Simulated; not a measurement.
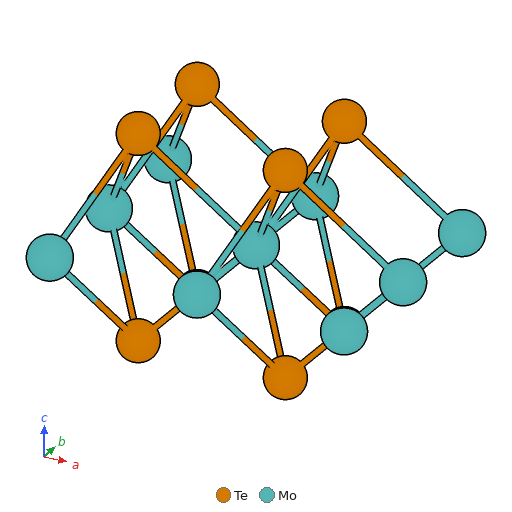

System: Te₂Mo, space group P-6m2 (No. 187). The picture shows the slab (repeated in the plane, vacuum cut away).

The given structure:
```yaml
crystal:
  lattice:
    - [3.56023, 0.00000, 0.00000]
    - [-1.78012, 3.08325, 0.00000]
    - [0.00000, 0.00000, 17.52406]
  atoms:
    - { symbol: Te, position: [0.33333, 0.66667, 0.89786] }
    - { symbol: Te, position: [0.33333, 0.66667, 0.10214] }
    - { symbol: Mo, position: [0.00000, 0.00000, 0.00000] }
```

How it was computed, with an electronic-structure code: all atoms of one element of a crystal moved along a line, all else fixed, by plane-wave density functional theory with PAW datasets, free energies less that of the undisturbed cell; scalar-relativistic. Level: PBEsol, no spin polarisation.

wave cutoff 420 eV; k mesh 9×9×2; occupations Gaussian; smearing width 0.05 eV; k shift (0, 0, 0) (mesh steps); start as given; moved element Te; direction (0, −0.7541, 0.6567) (Cartesian unit vector).

What does the calculation give for the energy change and force along the direction (sum over moved atoms) against displacement? The displacement takes the values −0.100, −0.050, 0.000, 0.025, 0.075 Å.

The energy rises on both sides of the starting structure, which is therefore a minimum along this path. The energy change is 0.0842 eV/cell at displacement −0.100 Å and 0.0480 eV/cell at 0.075 Å; the lowest computed point is at displacement 0.000 Å (0.0000 eV/cell), and no other minimum shows among the points. The force along the direction (sum over moved atoms) falls from 1.68 eV/Å at displacement −0.100 Å to −1.29 eV/Å at 0.075 Å, and changes sign near 0.000 Å.

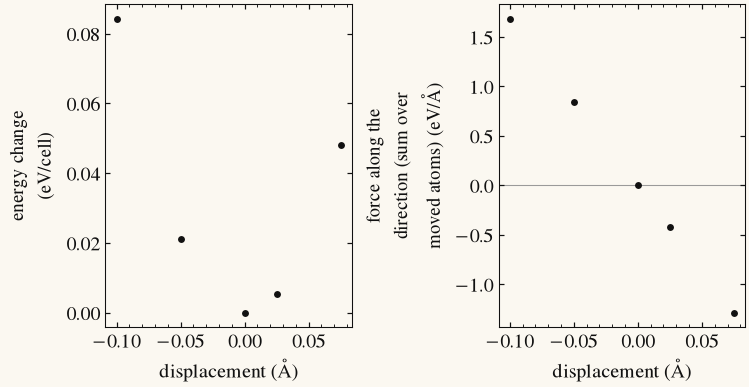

Limits of the calculation: odd k mesh can miss points on the zone edge; reference crystal is not relaxed.

Run times: 5 of the runs behind this (PBEsol single point; inputs of 3 atoms) took 16 to 35 s of wall time each (median 34 s), on one thread (processor not recorded). The program was a development build.
